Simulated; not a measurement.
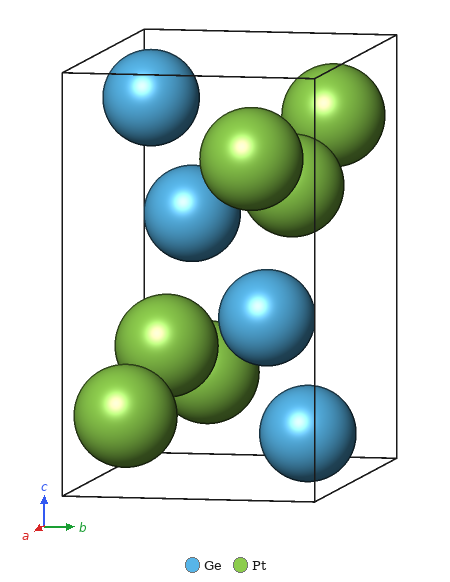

The structure above is drawn in spheres-only style and viewed slightly off an axis. The lines enclose the conventional unit cell; boundary atoms appear with their images.

GePt, space group Pnma (No. 62), a = 5.829 Å, b = 3.744 Å, c = 6.189 Å, α = 90.00°, β = 90.00°, γ = 90.00°. It goes back to a structure as deposited in the Crystallography Open Database. Earlier steps of the study, as a rule a relaxation of our own, may have changed the cell and positions, so they can lie some per cent off the listed ones. It went into a calculation with the program.

This one geometry was computed with an electronic-structure code (DFT, plane waves, PAW) at three levels of theory: PBE, r2SCAN and LDA.

### Which level gives the highest pressure at this volume, and what does that say about its equilibrium volume?

Highest: PBE (0.0 GPa), which points to the largest equilibrium volume. Lowest, with the smallest volume: LDA (-10.0 GPa). Levels within 0.5 GPa of each other can't be told apart.

### How does the band gap change with the level of theory?

All levels give a metal.

### Collect the results in a table.

| level | cutoff (eV) | k-mesh of the run's cell | gap (eV) | pressure (GPa) |
| --- | --- | --- | --- | --- |
| PBE | 420 | 6×10×6 | metal | 0.0 |
| r2SCAN | 500 | 6×10×6 | metal | -4.7 |
| LDA | 420 | 6×10×6 | metal | -10.0 |

Gaps are taken on the k-mesh or band path of each run.

Wall time of the runs with 8 atoms in the input: LDA single point, 2.8 min; PBE single point, 2.9 min; r2SCAN single point, 4.8 min. They ran on 2 threads of Arm Neoverse V2. Launch command: `dft run input.yaml --threads 2 --pin off --max-ram 5120MiB --backend cpu --events-out ev --progress --plain --runs-dir out`. The times give a sense of scale, and aren't a controlled comparison. The hosts were shared, so the times are rough. The program was a development build.
